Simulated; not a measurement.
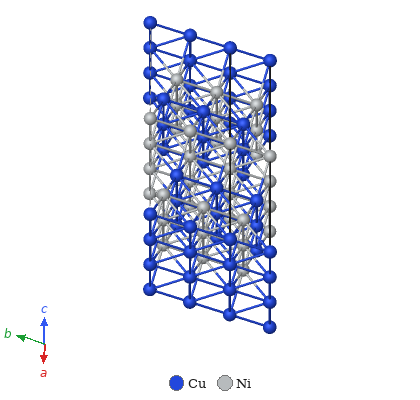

CuNi, space group R-3m (No. 166), a = 2.513 Å, b = 2.513 Å, c = 12.409 Å, α = 90.00°, β = 90.00°, γ = 120.00°. Origin: coordinates from a relaxation with DFT PBE, scalar-relativistic, plane waves, PAW. Forms under 0.4 % of the area are left out.

Estimate the growth shape by the BFDH rule (face distance proportional to 1/d, absences counted).

The forms computed, by share of the surface:

| form | faces | d (Å) | share of area (%) |
| --- | --- | --- | --- |
| {003} | 2 | 4.136 | 44.8 |
| {101} | 6 | 2.144 | 37.4 |
| {012} | 6 | 2.054 | 17.8 |

Widths along a, b and c stand as 1.00 : 1.00 : 0.44.

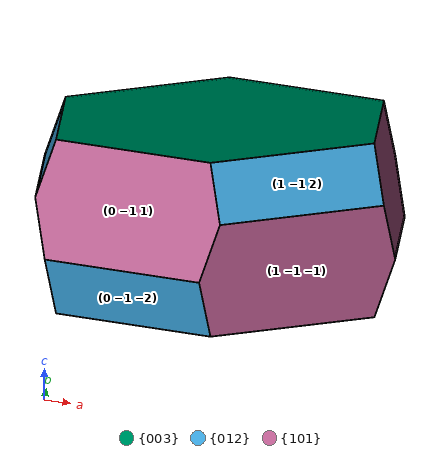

The computed shape, faces indexed. The rule is geometric and ignores bonding and growth conditions.

A run of the PBE cell relaxation behind this (2 atoms in its input) took 2.4 min of wall time on one thread of Arm Neoverse V1. The host was shared, and the program was a development build.
